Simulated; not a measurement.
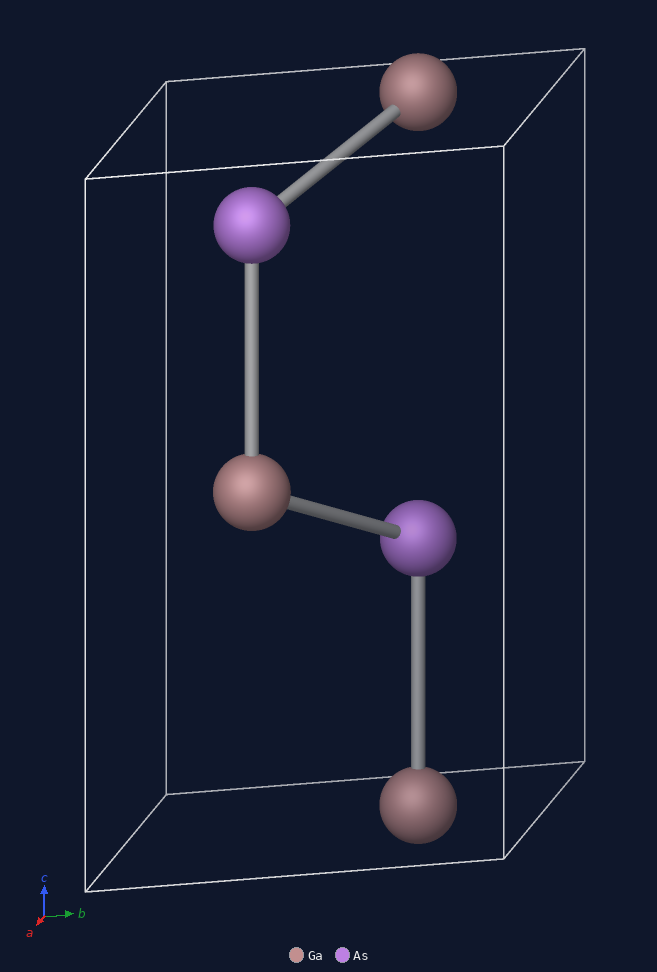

Ball-and-stick drawing of the structure, looking slightly off an axis. Thin lines show the conventional unit cell, with boundary atoms drawn in all their periodic places. Cell: a = 4.05 Å, b = 4.05 Å, c = 6.67 Å, α = 90.00°, β = 90.00°, γ = 120.00°.

The initial geometry was a structure listed in the Materials Project. Earlier steps of the study may have refined or changed the cell and positions. It was the input of a calculation with the program.

Explain the picture.

Formula: GaAs. The atoms follow space group P6_3mc (No. 186); the Bravais lattice is primitive hexagonal. It belongs to the family called wurtzite. The cell has 4 atoms, namely 2 Ga, 2 As. The Ga atoms are each bonded to four As in a tetrahedral arrangement at about 2.5 Å. Each As atom has four Ga in a tetrahedral arrangement at about 2.5 Å around it. The bonds build a three-dimensional framework.

The calculation used DFT PBEsol, scalar-relativistic, plane waves, PAW, with 420 eV cutoff, a 12×12×6 k-point mesh, Gaussian smearing of 0.02 eV, no spin polarisation.

What is the band gap, if any?

A semiconductor at this level, with a gap of 0.11 eV, direct.

State the Bader charges by element.

Ga +0.65 e; As -0.65 e.

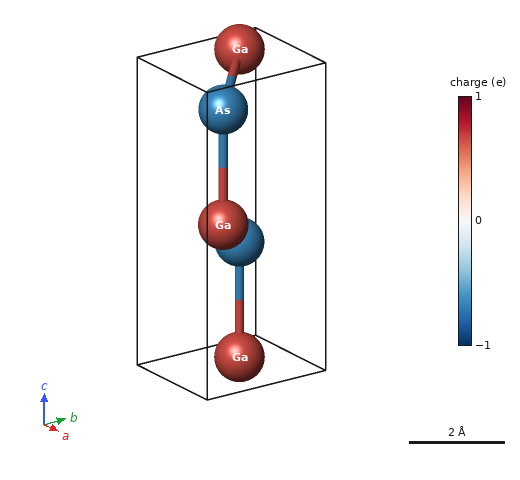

The atoms coloured by those charges. The run's cell of 4 atoms is drawn.

Does this geometry sit at a stationary point of the energy?

No. All forces vanish to within 0.01 eV/Å. The pressure is -2.8 GPa, so the cell would contract.

Run time: the PBEsol single point behind this (4 atoms in its input) took 2.2 min on one thread of Intel Xeon Platinum 8259CL (Skylake/Cascade Lake), with a peak memory of 0.7 GiB. The command was `dft run input.yaml --threads 1 --pin off --max-ram 2560MiB --backend cpu --events-out ev --progress --plain --runs-dir out`. The host was shared with other jobs. The program was a development build.
